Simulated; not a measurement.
# AgCl: what the fields show

Input file:

```
crystal:
  lattice:
    - [1.8955297593, -5.6297167164, 0.0]
    - [1.8955297593, 5.6297167164, 0.0]
    - [0.0, 0.0, 3.9756753421]
  atoms:
    - { symbol: Ag, position: [0.3965554, 0.6034446, 0.75] }
    - { symbol: Ag, position: [0.6034446, 0.3965554, 0.25] }
    - { symbol: Cl, position: [0.86544873, 0.13455127, 0.25] }
    - { symbol: Cl, position: [0.13455127, 0.86544873, 0.75] }
kpoints:
  mp_grid: { grid: [9, 9, 8] }
scf:
  occupations: { method: fermi_dirac, width: 0.03 }
hamiltonian:
  xc: pbe
  pseudopotentials: { kind: paw }
output:
  forces: true
  stress: true
  eigenvalues: true
  efg: { contact_densities: true }
  write_density: true
  write_potential: true
  elf: true
  volumetric_format: npy
```

Launched as:

```sh
dft run input.yaml --threads 1 --pin off --max-ram 6144MiB --backend cpu --events-out ev --progress --plain --runs-dir out
```

Below, planes, directions and counts refer to the conventional cell (a = 3.79 Å, b = 11.26 Å, c = 3.98 Å, α = 90.00°, β = 90.00°, γ = 90.00°).

Space group Cmcm; a structure from a database of computed crystals, not necessarily the ambient phase.

These are results of an electronic-structure code, DFT, PBE, PAW with the program's default frozen-core files, scalar-relativistic, not measurements.

In a PAW calculation such maps are meaningful between the atoms, not at the nuclei.

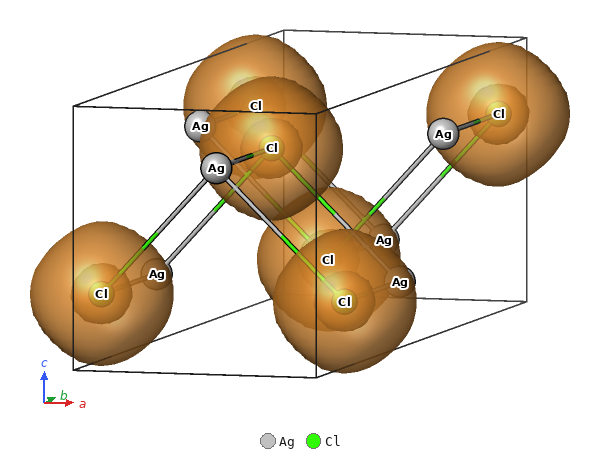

Figure 1. Isosurface of the electron localisation function at 0.75 (orange), seen slightly off an axis. Only the valence region is drawn (cores and ρ < 0.01 e/Å³ removed). Sticks mark near contacts.

### Describe the localisation domains.

The surface consists of four regions wrapped around Cl (the valence shell of each), counted in one cell of 8 atoms. Any copies at cell faces, edges or corners count once. Along the contacts the grid gives the following. Ag–Cl (2.77 Å): the ELF peaks at about 0.85 in the valence shell of Cl, 0.8 Å from its nucleus, and drops to about 0.10 between the two atoms; no shared electron pair shows on this line. Ag–Cl (2.95 Å): the ELF is about 0.10 at the midpoint; no shared electron pair shows on this line.

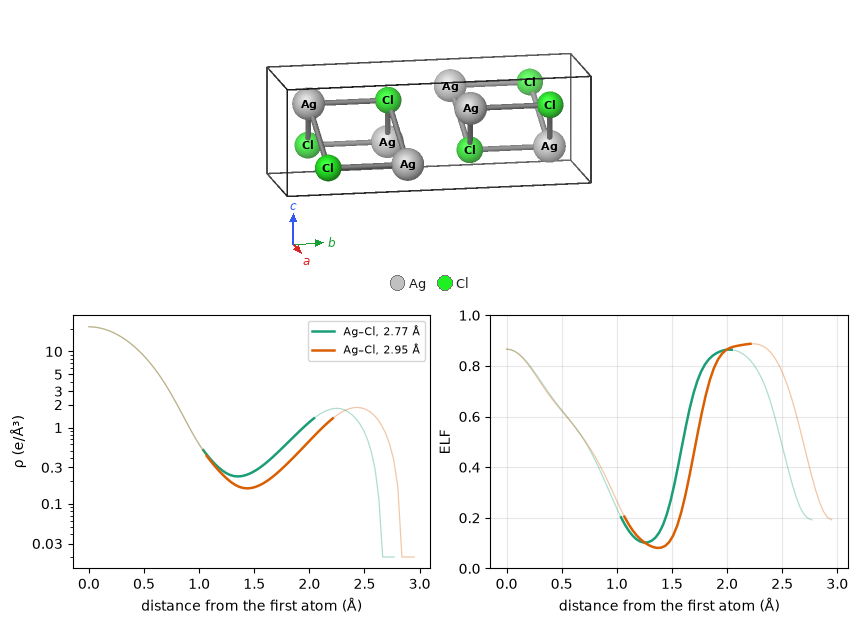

Figure 2. Valence charge density (pseudo) and ELF along straight lines between neighbouring atoms. Thin, pale parts lie inside the atomic spheres. The structure is drawn too.

### What can be read from the curves?

Ag–Cl (2.77 Å): ρ is about 0.23 e/Å³ halfway; the ELF peaks at about 0.85 in the valence shell of Cl, 0.8 Å from its nucleus, and drops to about 0.10 between the two atoms (no localised pair shows between them).
Ag–Cl (2.95 Å): ρ is about 0.16 e/Å³ halfway; the ELF is about 0.10 at the midpoint; no shared electron pair shows on this line.

The run behind this (4 atoms in its input) took 15 s on one thread of Intel Xeon Platinum 8488C (Sapphire Rapids), with a peak memory of 0.61 GiB. The host was shared, and the program was a development build.
